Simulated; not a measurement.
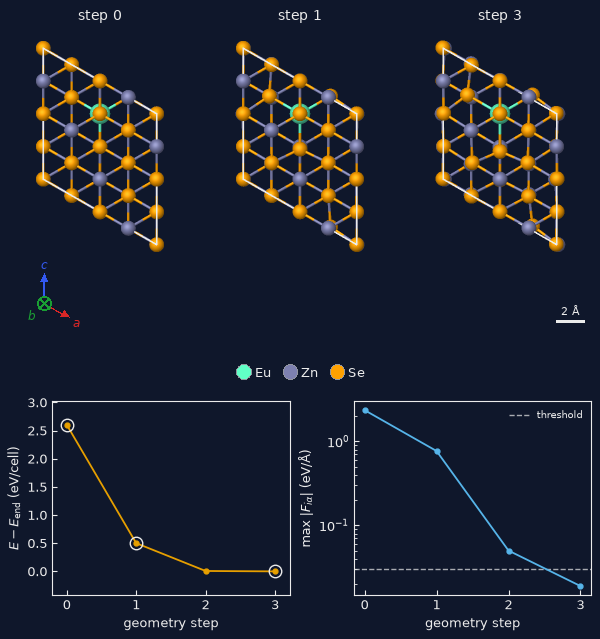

Frames of a relaxation of a defect cell of composition EuZn15Se16, marked on the history of the run. The picture is a ball-and-stick view of the cell of the calculation (origin shifted), seen along the b axis.

These are results of DFT PBE+U, scalar-relativistic, plane waves, PAW, not measurements. Settings: plane-wave cutoff 420 eV; k-point mesh 2 × 2 × 2; occupations gaussian; smearing width 0.02 eV; mesh shifted by (0.5, 0.5, 0.5); U Eu 6.0 eV; collinear spin; atoms relaxed in a fixed cell; force threshold 0.03 eV/Å; at most 40 steps.

### What happens along the run?

The energy falls by 2.604 eV per cell of the calculation in 3 geometry steps. The largest force component goes from 2.4 to 0.019 eV/Å. The largest moves, 0.37 Å, are those of Se atoms. Largest moves by element: Se 0.37 Å, Zn 0.08 Å. Eu stays in place. The cell doesn't change. Near-neighbour distances that change, for instance: Eu–Se 2.482 → 2.852 Å, Se–Zn 2.482 → 2.442 Å, Se–Zn 2.482 → 2.478 Å. Bond angles that change, for instance: Se–Zn–Se 109.5° → 101.7°, Eu–Se–Zn 109.5° → 102.4°, Zn–Se–Zn 109.5° → 115.5°. The run took 2.2 min on 8 threads of Arm Neoverse V1, with other jobs on the host, peak memory 4.1 GiB. From step 0 to 1: Se atoms move most (0.20 Å), energy −2.103 eV per cell of the calculation. From step 1 to 3: Se atoms move most (0.17 Å), energy −0.501 eV per cell of the calculation.

```tsv
step	E − E(0), meV/atom	largest force component, eV/Å
0	0.00	2.3620
1	-65.70	0.7700
2	-81.14	0.0501
3	-81.36	0.0190
```
